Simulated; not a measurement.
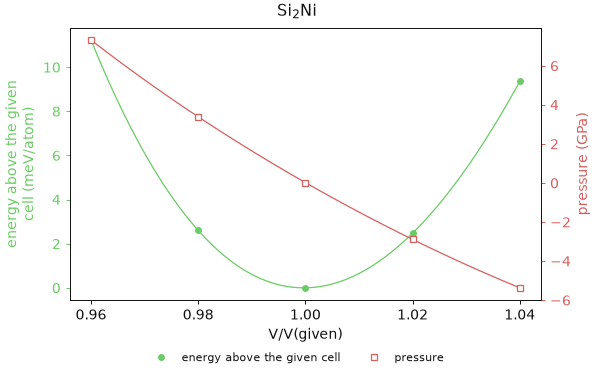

Plotted: energy above the given cell and pressure against V/V(given) for Si₂Ni, space group Fm-3m (No. 225).

Cell as given: a = 3.802 Å, b = 3.802 Å, c = 3.802 Å, α = 60.00°, β = 60.00°, γ = 60.00°; 3 atoms.

Calculation: plane-wave density functional theory, PAW datasets, Gaussian smearing 0.05 eV: equation of state, the given zero-pressure cell scaled in volume with shape and atoms relaxed (as far as symmetry leaves them free). Level: PBE with D4, collinear spin. The state reached is without moments.

- exact exchange fraction: 0
- fraction rule: fixed
- exchange screening: 0 1/Å
- wave cutoff: 420 eV
- k mesh: 8×8×8

V(given) is 12.95 Å³/atom.

Tabulate the plotted points.

```tsv
V/V(given)	energy above the given cell (meV/atom)	pressure (GPa)
0.96	11.23	7.32
0.98	2.60	3.39
1.00	0.00	0.02
1.02	2.48	-2.89
1.04	9.36	-5.37
```

Note: in some of the runs the starting moments died away.

Run times: 5 of the runs behind this (inputs of 3 atoms) needed 1.2 to 1.4 s of wall time each (median 1.3 s), on 4 threads of Arm Neoverse V2. The hosts were shared with other jobs. The program was a development build.
